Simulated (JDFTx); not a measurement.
## Energy of YSb along an even scaling of the cell

System: YSb (Fm-3m, 2 atoms in the cell).
Method: Kohn-Sham DFT of a periodic cell, r2SCAN, SG15-PBE-1.2, no spin polarisation (JDFTx 1.7.0 (patched build)).

The 7 runs differ only in the geometry, by an even scaling of the cell at fixed fractional positions. The structure derives from an entry of the Crystallography Open Database.

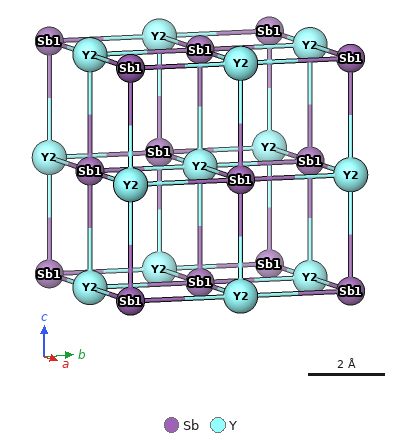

Figure 1. The structure of run 4 (ball-and-stick view of the cell 4 times as large as that of the calculation, set on its symmetry axes, seen slightly off an axis; atoms are numbered from 1 in the order of the input). An atom can appear more than once, as a periodic image.

### Input file of run 4
```
include YSb.lattice
coords-type Lattice
include YSb.ionpos

ion-species pseudo/Sb.upf
ion-species pseudo/Y.upf
elec-cutoff 40 320
elec-ex-corr mgga-x-r2scan mgga-c-r2scan
kpoint-folding 5 5 5
elec-smearing Fermi 0.0018374661
elec-n-bands 19
electronic-SCF nIterations 100 energyDiffThreshold 1e-09
electronic-minimize nIterations 30 energyDiffThreshold 1e-7
forces-output-coords Cartesian

dump-name run.$VAR
dump End Ecomponents EigStats BandEigs Kpoints Forces Stress
```

### File YSb.lattice of run 4
```
lattice \
    0.0000000000     5.8487023557     5.8487023557 \
    5.8487023557     0.0000000000     5.8487023557 \
    5.8487023557     5.8487023557     0.0000000000
```

### File YSb.ionpos of run 4
```
ion Sb     0.0000000000     0.0000000000     0.0000000000 1
ion Y      0.5000000000     0.5000000000     0.5000000000 1
```

Command:
```bash
jdftx -c 1 -i YSb.in -o YSb.out
```

Lattice vectors (Å) and fractional positions of run 4:
```
   0.000000    3.095000    3.095000
   3.095000    0.000000    3.095000
   3.095000    3.095000    0.000000
Sb  0.000000  0.000000  0.000000
Y   0.500000  0.500000  0.500000
```

Run 3 differs from it as follows:
```diff
-    0.0000000000     5.8487023557     5.8487023557 \
-    5.8487023557     0.0000000000     5.8487023557 \
-    5.8487023557     5.8487023557     0.0000000000
+    0.0000000000     5.8094481370     5.8094481370 \
+    5.8094481370     0.0000000000     5.8094481370 \
+    5.8094481370     5.8094481370     0.0000000000
```

### Results, with one run withheld

```tsv
run	volume per atom (Å³)	free energy per atom, from the lowest run given (meV)	pressure (GPa)
1	27.868	16.13	3.79
2	28.461	5.10	2.13
3	29.054	?	?
4	29.647	0.00	−0.72
5	30.240	4.84	−1.94
6	30.833	14.00	−3.05
7	31.426	27.06	−4.04
```

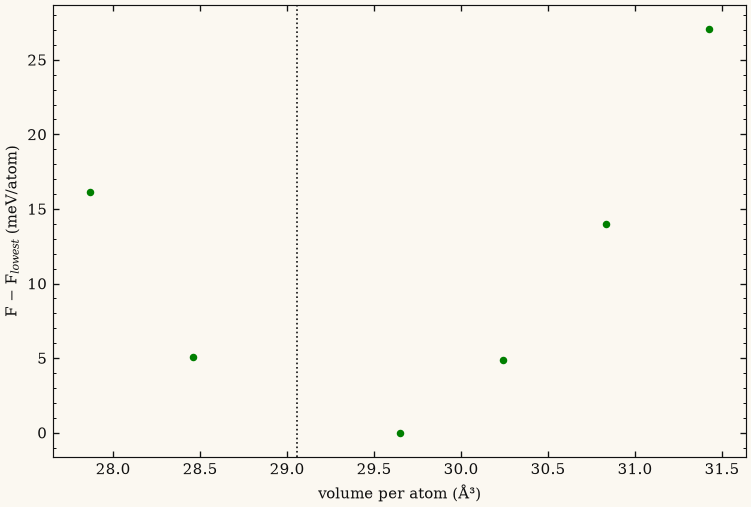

Figure 2. Free energy per atom of the runs given; the dotted line marks run 3.

Estimate the energy of run 3 from the others.

A cubic polynomial in V^(−2/3) (the Birch–Murnaghan form), fitted to the 6 runs given, misses them by at most 0.01 meV per atom. With x = V^(−2/3) − 0.10427 Å⁻², it reads F = 0.2428 − 2140.7 x + 1.2506e+06 x² − 42527 x³ (meV per atom). At run 3 it gives −0.09 meV per atom, and the run itself gives −0.09. The slope of the fit gives a pressure −dF/dV of 0.67 GPa there, and the run prints 0.64 GPa. The fit has its minimum at 29.338 Å³ per atom, where V d²F/dV² gives 67.1 GPa: the bulk modulus at this level, since symmetry fixes the shape and the positions.

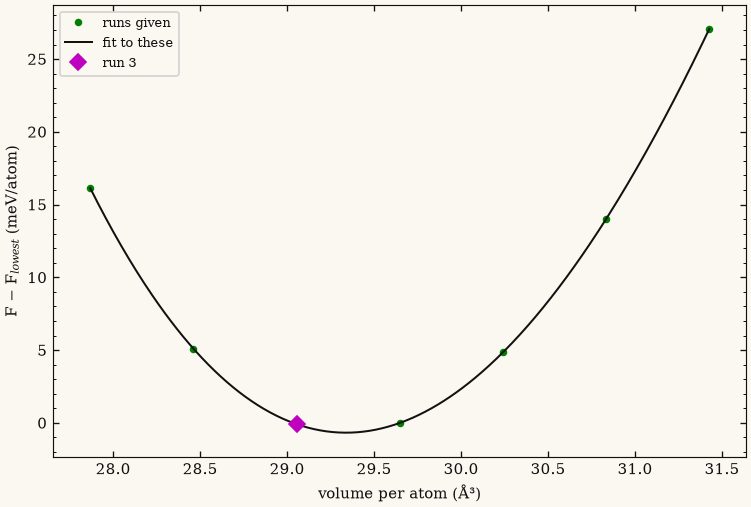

Figure 3. The fit and the withheld run.

### Some lines of the output (run 3)
```
[...]
unit cell volume = 392.134
     Etot =     -108.9091822348777896
        F =     -108.9093050264780658
	HOMO-LUMO gap: +0.022881
	Optical gap  : +0.045179 at state 3 ( [ +0.000000 +0.200000 +0.200000 ] spin 0 )
```

Notes: Points of doubt noted for this run: coarse mesh; metagga forces on grid.

Run times: 7 timed runs behind this (r2SCAN equation of state; inputs of 2 atoms) took 83 s to 2.5 min of wall time each (median 85 s), on one thread of Intel Xeon 6975P-C (Granite Rapids). The hosts were shared, so the times are rough.
